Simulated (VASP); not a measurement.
**Cs: 7 runs along one coordinate**

System: Cs (4 atoms in the cell).
Method: Kohn-Sham DFT of a periodic cell, PBE, VASP PAW PBE potentials, recommended, no spin polarisation (VASP 6.6.1).

The 7 runs differ only in the geometry, by an even scaling of the cell at fixed fractional positions. The structure derives from a Materials Project entry.

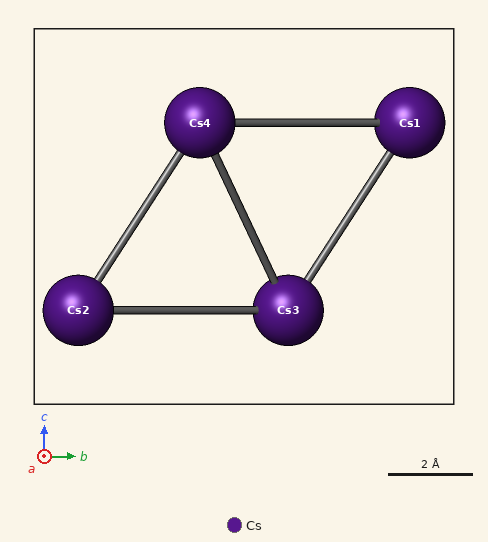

Figure 1. The structure of run 4 (ball-and-stick view of the cell of the calculation, along the a axis; atoms are numbered from 1 in the order of the input).

### INCAR of run 4
```
SYSTEM = Cs
  ALGO = Normal
  EDIFF = 1E-7
  ENCUT = 520
  GGA = PE
  ISIF = 2
  ISMEAR = -1
  LASPH = .TRUE.
  LCHARG = .TRUE.
  LELF = .TRUE.
  LREAL = .FALSE.
  LVHAR = .TRUE.
  LWAVE = .FALSE.
  NBANDS = 26
  NELM = 100
  PREC = Accurate
  SIGMA = 0.05
```

### KPOINTS of run 4
```
k-points
0
G
  5 3 3
  0 0 0
```

### POSCAR of run 4
```
Cs
1.0
    5.5192572500      0.0000000000      0.0000000000
    0.0000000000     10.0516815000      0.0000000000
    0.0000000000      0.0000000000      8.9880748700
Cs
4
Direct
    0.2606989700      0.8947436000      0.7500000000
    0.7393010300      0.1052564000      0.2500000000
    0.2606989700      0.6052564000      0.2500000000
    0.7393010300      0.3947436000      0.7500000000
```

Command:
```bash
cat potpaw_PBE.64/Cs_sv/POTCAR > POTCAR
mpirun -np 1 vasp_std > vasp.out
```

Run 5 has the same physical settings and fractional positions; its lattice vectors (Å) are:
```
   5.555810    0.000000    0.000000
   0.000000   10.118251    0.000000
   0.000000    0.000000    9.047600
```

### Results, with one run withheld

```tsv
run	volume per atom (Å³)	free energy per atom, from the lowest run given (meV)	pressure (GPa)
1	117.180	0.00	0.00
2	119.673	0.25	−0.04
3	122.166	1.10	−0.08
4	124.660	2.49	−0.11
5	127.153	?	?
6	129.646	6.70	−0.17
7	132.139	9.43	−0.19
```

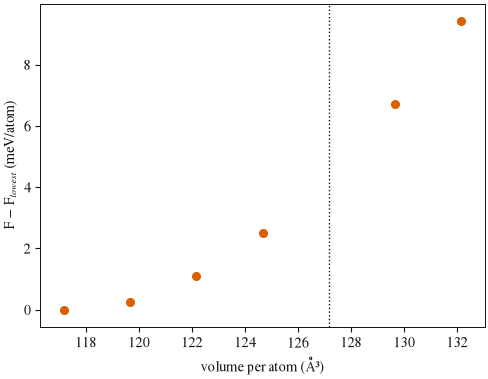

Figure 2. Free energy per atom of the runs given; the dotted line marks run 5.

Estimate the energy of run 5 from the others.

A cubic polynomial in V^(−2/3) (the Birch–Murnaghan form), fitted to the 6 runs given, misses them by under 0.01 meV per atom. With x = V^(−2/3) − 0.04020 Å⁻², it reads F = 2.1142 − 2835.1 x + 9.5417e+05 x² − 3.5862e+06 x³ (meV per atom). At run 5 it gives 4.37 meV per atom, and the run itself gives 4.37. The slope of the fit gives a pressure −dF/dV of −0.14 GPa there, and the run prints −0.14 GPa. The fit has its minimum at 117.442 Å³ per atom, where V d²F/dV² gives 1.98 GPa. Cell shape and fractional positions are held, so this is the stiffness under even scaling; the relaxed bulk modulus wasn't computed.

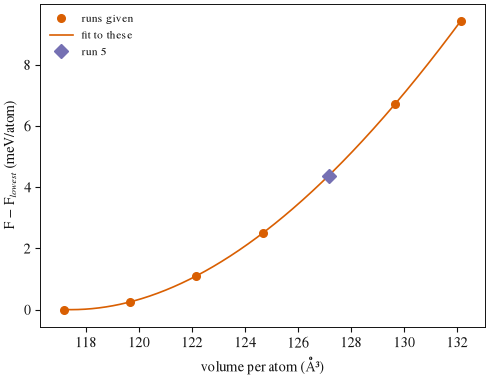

Figure 3. The fit and the withheld run.

### OSZICAR and lines of OUTCAR (run 5)
```
N       E                     dE             d eps       ncg     rms          rms(c)
DAV:   1     0.299957756136E+03    0.29996E+03   -0.11736E+04   624   0.997E+02
DAV:   2     0.449953081158E+02   -0.25496E+03   -0.24977E+03   880   0.186E+02
DAV:   3    -0.212716425289E+01   -0.47122E+02   -0.46987E+02   790   0.812E+01
DAV:   4    -0.340529706072E+01   -0.12781E+01   -0.12774E+01   782   0.164E+01
DAV:   5    -0.341637139309E+01   -0.11074E-01   -0.11071E-01   800   0.156E+00    0.256E-01
DAV:   6    -0.342020014405E+01   -0.38288E-02   -0.65455E-03   798   0.334E-01    0.181E-01
DAV:   7    -0.342505467365E+01   -0.48545E-02   -0.11193E-02   736   0.416E-01    0.689E-02
DAV:   8    -0.342562202409E+01   -0.56735E-03   -0.74122E-04   790   0.107E-01    0.188E-02
DAV:   9    -0.342563210906E+01   -0.10085E-04   -0.63608E-05   800   0.309E-02    0.609E-03
DAV:  10    -0.342563317213E+01   -0.10631E-05   -0.53804E-06   742   0.704E-03    0.158E-03
DAV:  11    -0.342563275233E+01    0.41979E-06   -0.58182E-07   608   0.261E-03    0.619E-04
DAV:  12    -0.342563303823E+01   -0.28589E-06   -0.97858E-08   542   0.128E-03    0.191E-04
DAV:  13    -0.342563311117E+01   -0.72947E-07   -0.45030E-09   418   0.358E-04
   1 F= -.34256331E+01 E0= -.34089713E+01  d E =-.333237E-01
[... from OUTCAR:]
  free energy    TOTEN  =        -3.42563311 eV
  energy without entropy =       -3.39230944  energy(sigma->0) =       -3.40897128
 E-fermi :   0.2559     XC(G=0):  -5.1600     alpha+bet : -3.1911
  free  energy   TOTEN  =        -3.4256331112 eV
  energy  without entropy=       -3.3923094397  energy(sigma->0) =       -3.40897128
```

Wall time of the runs with 4 atoms in the input: PBE single point, 1.9 min; PBE equation of state (6 runs), 2 to 2.3 min each. They ran on one MPI rank of Intel Xeon 6975P-C (Granite Rapids). Each time covers all that its run computed. The hosts were shared with other jobs.
